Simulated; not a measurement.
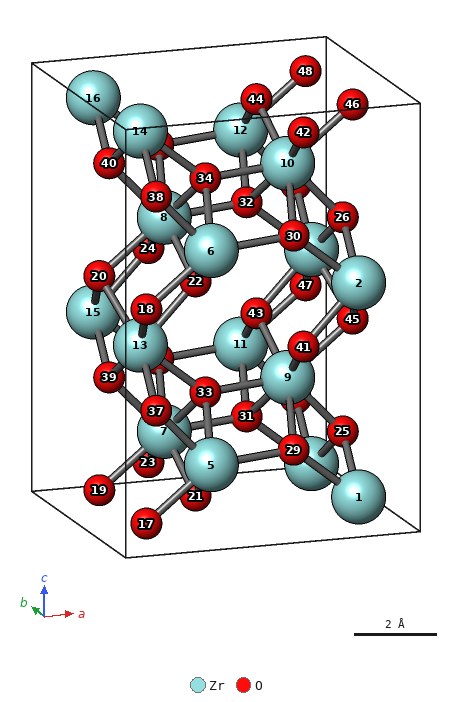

Fig. 1: The structure (ball-and-stick view of the cell of the calculation, seen slightly off an axis; atoms are numbered from 1 in the order of the input). An atom can appear more than once, as a periodic image.

# ZrO$_{2}$: single-point calculation (part 1 of 2)

The run: single-point calculation of ZrO$_{2}$ (Pnma, 48 atoms in the cell). Method and program: DFT PBE, scalar-relativistic, plane waves, PAW, no spin polarisation.

The structure derives from a Materials Project entry. Figures and captions count atoms from 1; the log counts them from 0 in places.

## What the program printed
```
Engine: dft, x86_64-unknown-linux-gnu
Pseudopotentials: kind: paw
Pseudopotential: Zr, paw, valence charge 12, recommended cutoff 420 eV (normal), Zr.paw
Pseudopotential: O, paw, valence charge 6, recommended cutoff 420 eV (normal), O.paw
Functional definition: PBE
  parameter kappa = 0.804
  parameter beta = 0.06672455060314922
  exchange = pbe_x(kappa = kappa, mu = beta*pi^2/3)
  correlation = pbe_c(beta = beta)
Crystal: 48 atoms, lattice volume = 573.643 Å³
Basis set: ecut = 420 eV, 11187 PW (Γ), exchange–correlation on 108×96×150 points (8 copies of the dense FFT grid, shifted against one another)
Bands: 240, of which v1, the nominal top of the filled ones, is band 192 counted from 1 (191 counted from 0)
Symmetry: 32 space group operations
Space group: Pnma (ITA 62), of the structure as read, at distance tolerance 8.3e-5 Å
k-points: 4
Non-local potential: Zr, projectors of the file, l = 0: 3, l = 1: 2, l = 2: 2, l = 3: 2
Non-local potential: O, projectors of the file, l = 0: 2, l = 1: 2, l = 2: 1
PAW form: soft (Blöchl's): semilocal exchange-correlation on the pseudo side does not see the compensation charge
PAW one-centre angular grid: Zr, 590 points (default); XC on 64 Gauss nodes
PAW one-centre angular grid: O, 110 points (default); XC on 64 Gauss nodes
Initial density: superposition of atomic densities (neutral atoms: chi_scale 0, normalization atom), corrected by the library's trained network
Initial wavefunctions: pseudopotential atomic-orbital guess
Functional: x = pbe(κ = 0.804, μ = 0.2195149727645171), c = pbe(β = 0.06672455060314922)
SCF iter   1: F=—  HF=-85183.317203 eV  |F-HF|=—  |Δ(HF+E_count)|=         —  Δρ=3.01e-3  dr2=1.73e-2  ethr=1.77e-3  ⟨swp⟩=5.0  Hψ=3603  notcnv=0  defer=16
preconditioner: auto → Resta (q_TF=auto, 2.552 Å⁻¹)  ε∞=4.0  [insulator: Δε(μ)=4.232 eV  Ē_g=16.722 eV  σ=0.050 eV  W_gap=1.00  n_scr=158 (ndim 8)  ℏωp=29.1 eV  f_vac=0.035  D(μ)=0.00/eV (n_scr^D=0)  ε∞_Penn≈4.0]
SCF iter   2: F=—  HF=-85183.324161 eV  |F-HF|=—  |Δ(HF+E_count)|=   6.96e-3  Δρ=1.67e-3  dr2=4.47e-3  ethr=4.50e-6  ⟨swp⟩=2.0  Hψ=1872  notcnv=0  defer=48
SCF iter   3: F=—  HF=-85183.330823 eV  |F-HF|=—  |Δ(HF+E_count)|=   6.66e-3  Δρ=6.96e-4  dr2=2.07e-3  ethr=1.16e-6  ⟨swp⟩=2.0  Hψ=1313  notcnv=0
automatic band count: iteration 3 solves 222 bands in place of 240: the levels show a gap, and the empty bands left out lie too high to hold charge; the band table lists the bands solved (type scf.n_extra_bands for more)
SCF iter   4: F=—  HF=-85183.330995 eV  |F-HF|=—  |Δ(HF+E_count)|=   1.73e-4  Δρ=9.94e-5  dr2=2.30e-5  ethr=5.39e-7  ⟨swp⟩=2.0  Hψ=1290  notcnv=0
SCF iter   5: F=—  HF=-85183.330973 eV  |F-HF|=—  |Δ(HF+E_count)|=   2.22e-5  Δρ=4.26e-5  dr2=7.24e-6  ethr=6.00e-9  ⟨swp⟩=2.0  Hψ=1553  notcnv=0
SCF iter   6: F=—  HF=-85183.330975 eV  |F-HF|=—  |Δ(HF+E_count)|=   1.64e-6  Δρ=1.25e-5  dr2=6.12e-7  ethr=1.88e-9  ⟨swp⟩=2.0  Hψ=1313  notcnv=0
SCF iter   7: F=-85183.330975 eV  HF=-85183.330975 eV  |F-HF|=9.51e-8  |Δ(HF+E_count)|=   4.55e-7  Δρ=3.83e-6  dr2=5.40e-8  ethr=2.60e-11  ⟨swp⟩=9.2  Hψ=3414  notcnv=0
SCF 1 converged in 7 iterations: F = -85183.330975 eV  dr2 = 5.40e-8
  greatest PAW one-centre occupation: 0.995 electrons in one spin orbital (limit 2), on the Zr atom at site 15 (counted from 0), in its partial waves of l = 0
SCF converged after 7 iterations
Free energy (F): -85183.330975 eV
Harris-Foulkes:  -85183.330975 eV  (|F-HF|=9.51e-8)
Internal energy: -85183.330975 eV  (E = F + TS)
E sigma→0 (E₀):  -85183.330975 eV
Fermi energy:    12.061747 eV
--- Per-component energies (eV) ---
  E_band       = -1568.712092
  E_kinetic    = 11000.692666
  E_local      = -21166.985701  (includes V_loc(G=0)·N_el)
  E_nonlocal   = 2743.410871
  E_hartree    = 7188.039776
  E_xc         = -4988.701589
  E_vxc        = -6121.101042  (∫ρ·V_xc dr)
  E_paw        = -52302.843781  (= ΣΔE_a)
  E_vpaw       = -2400.883097  (= ΣTr[D̂ρ^β])
  E_aug_tail   = 0.079751  (compensation charges beyond the density's cutoff)
  E_ewald      = -27657.022968
  E_smearing   = -0.000000  (= −TS)
  E_closure    = -0.000000  (closes the sum)
  Σ components = -85183.330975   (vs F -85183.330975, Δ=0.00e0)
--- Forces (eV/Å), atoms counted from 1 ---
  atom   1  Zr    -0.03801977    -0.00000000    -0.02187765
  atom   2  Zr    -0.03801977    -0.00000000    -0.02187765
  atom   3  Zr    -0.03801977    -0.00000000    -0.02187765
  atom   4  Zr    -0.03801977    -0.00000000    -0.02187765
  atom   5  Zr    -0.03801977     0.00000000     0.02187765
  atom   6  Zr    -0.03801977     0.00000000     0.02187765
  atom   7  Zr    -0.03801977     0.00000000     0.02187765
  atom   8  Zr    -0.03801977     0.00000000     0.02187765
  atom   9  Zr     0.03801977    -0.00000000    -0.02187765
  atom  10  Zr     0.03801977    -0.00000000    -0.02187765
  atom  11  Zr     0.03801977     0.00000000    -0.02187765
  atom  12  Zr     0.03801977     0.00000000    -0.02187765
  atom  13  Zr     0.03801977     0.00000000     0.02187765
  atom  14  Zr     0.03801977     0.00000000     0.02187765
  atom  15  Zr     0.03801977     0.00000000     0.02187765
  atom  16  Zr     0.03801977     0.00000000     0.02187765
  atom  17  O     -0.02648839     0.00000000     0.03046960
  atom  18  O     -0.02648839    -0.00000000     0.03046960
  atom  19  O     -0.02648839     0.00000000     0.03046960
  atom  20  O     -0.02648839     0.00000000     0.03046960
  atom  21  O      0.05159648     0.00000000    -0.04857402
  atom  22  O      0.05159648     0.00000000    -0.04857402
  atom  23  O      0.05159648     0.00000000    -0.04857402
  atom  24  O      0.05159648     0.00000000    -0.04857402
  atom  25  O      0.05159648     0.00000000     0.04857402
  atom  26  O      0.05159648    -0.00000000     0.04857402
  atom  27  O      0.05159648    -0.00000000     0.04857402
  atom  28  O      0.05159648    -0.00000000     0.04857402
  atom  29  O     -0.02648839    -0.00000000    -0.03046960
  atom  30  O     -0.02648839     0.00000000    -0.03046960
  atom  31  O     -0.02648839    -0.00000000    -0.03046960
  atom  32  O     -0.02648839    -0.00000000    -0.03046960
  atom  33  O      0.02648839     0.00000000     0.03046960
  atom  34  O      0.02648839    -0.00000000     0.03046960
  atom  35  O      0.02648839     0.00000000     0.03046960
  atom  36  O      0.02648839     0.00000000     0.03046960
  atom  37  O     -0.05159648     0.00000000    -0.04857402
  atom  38  O     -0.05159648     0.00000000    -0.04857402
  atom  39  O     -0.05159648    -0.00000000    -0.04857402
  atom  40  O     -0.05159648    -0.00000000    -0.04857402
  atom  41  O     -0.05159648     0.00000000     0.04857402
  atom  42  O     -0.05159648    -0.00000000     0.04857402
  atom  43  O     -0.05159648     0.00000000     0.04857402
  atom  44  O     -0.05159648    -0.00000000     0.04857402
  atom  45  O      0.02648839    -0.00000000    -0.03046960
  atom  46  O      0.02648839    -0.00000000    -0.03046960
  atom  47  O      0.02648839     0.00000000    -0.03046960
  atom  48  O      0.02648839     0.00000000    -0.03046960
  max |Σ_I F_I| component: 3.82e-17 eV/Å
--- Band table (eV) ---
  k-point 0: bands = ["-37.3488", "-37.3223", "-37.3188", "-37.3188", "-37.2964", "-37.2964", "-37.2883", "-37.2837", "-37.2837", "-37.2836", "-37.2836", "-37.2792", "-37.2792", "-37.2792", "-37.2792", "-37.2706", "-16.0099", "-15.9743", "-15.9743", "-15.9712", "-15.9712", "-15.9425", "-15.9179", "-15.9179", "-15.8699", "-15.8699", "-15.8263", "-15.8263", "-15.6894", "-15.6398", "-15.6398", "-15.5557", "-15.5557", "-15.5270", "-15.5032", "-15.4694", "-15.4694", "-15.4473", "-15.4473", "-15.4415",
      "-15.4415", "-15.3759", "-15.3759", "-15.3599", "-15.3599", "-15.3589", "-15.3589", "-15.3455", "-15.3094", "-15.3094", "-15.2904", "-15.2883", "-15.2800", "-15.2800", "-15.2764", "-15.2764", "-15.2580", "-15.2580", "-15.2300", "-15.2251", "-15.2251", "-15.2068", "-15.1935", "-15.1606", "-7.3739", "-6.6870", "-6.6870", "-6.5939", "-6.5939", "-6.5534", "-6.4046", "-6.4046", "-6.3526", "-6.3526", "-6.2741", "-6.0875", "-6.0875", "-5.9343", "-5.9343", "-5.9343",
      "-5.7984", "-5.7842", "-5.7842", "-5.7327", "-5.7327", "-5.6828", "-5.5901", "-5.5901", "-5.5464", "-5.5464", "-5.4550", "-5.4227", "-5.4227", "-5.4053", "-5.4053", "-5.3567", "5.0615", "5.0615", "5.3581", "5.4758", "5.7211", "5.7693", "5.7693", "5.8309", "5.8544", "5.8544", "5.9772", "5.9772", "6.0588", "6.0907", "6.1299", "6.3786", "6.3786", "6.4675", "6.4675", "6.5055", "6.5055", "6.5413", "6.5413", "6.6287",
      "6.6287", "6.7481", "6.7481", "6.7711", "6.7711", "6.8237", "6.8237", "6.9472", "6.9547", "6.9547", "7.1989", "7.1989", "7.4687", "7.4687", "7.5785", "7.6339", "7.6339", "7.6804", "7.6804", "7.6914", "7.6914", "7.7389", "7.8012", "7.8471", "7.9009", "8.0682", "8.0682", "8.0779", "8.1170", "8.1170", "8.1217", "8.1217", "8.2580", "8.3975", "8.3975", "8.4422", "8.4422", "8.4580", "8.4580", "8.5711",
      "8.7834", "8.7834", "8.8399", "8.8399", "8.8503", "8.8503", "9.0046", "9.0046", "9.1023", "9.1228", "9.1228", "9.1492", "9.1492", "9.2756", "9.2872", "9.3825", "9.3825", "9.4550", "9.4779", "9.4795", "9.4993", "9.5304", "9.5304", "9.5951", "9.5951", "9.6139", "9.6139", "9.7033", "9.7033", "9.7665", "9.9444", "9.9444", "14.1787", "14.3982", "14.3982", "14.5241", "14.5241", "14.6107", "14.6713", "14.6806",
      "14.6806", "14.8659", "14.9633", "14.9633", "14.9674", "14.9728", "14.9728", "14.9879", "15.0620", "15.0620", "15.1712", "15.1712", "15.4143", "15.4143", "15.5071", "15.5071", "15.5334", "15.5334", "15.6254", "15.6254", "15.6404", "15.6404"]
```

Cost: the run behind this (48 atoms in its input) took 16 s of wall time on 4 threads of Intel Xeon at 2.5 GHz (Skylake/Cascade Lake), with a peak memory of 2.6 GiB. Launch command: `dft run input.yaml --threads 4 --pin off --max-ram 10240MiB --backend cpu --events-out ev --progress --plain --runs-dir out`. The host was shared with other jobs. The program was a development build.
